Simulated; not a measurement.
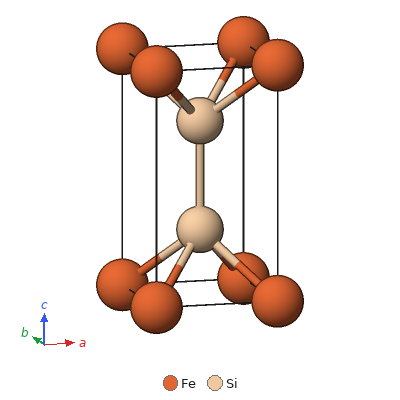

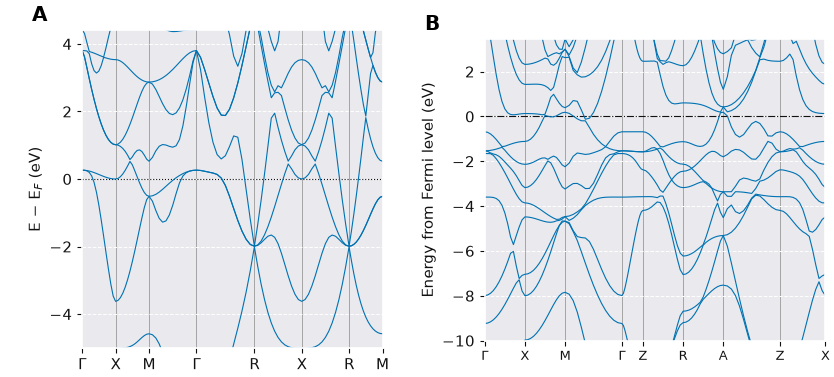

The first picture shows a structure, the second two computed band structures of different materials (energies from the Fermi level, put mid-gap where there is a gap). The structure was calculated with DFT, PBE, PAW with the program's default frozen-core files, scalar-relativistic, spin-polarised.

Which plot belongs to the structure shown?

Answer. B. The structure is FeSi2, space group P4/mmm, 3 atoms in the cell, and the calculation gives a metal. The other plot: A is YHg, space group Pm-3m (No. 221), 2 atoms in the cell (LDA, metal).

Timing: of two timed runs behind this, the shorter took 30 s of wall time and the longer 31 s, on one thread of Intel Xeon 6975P-C (Granite Rapids) or Intel Xeon Platinum 8488C (Sapphire Rapids). Shared hosts; development build.
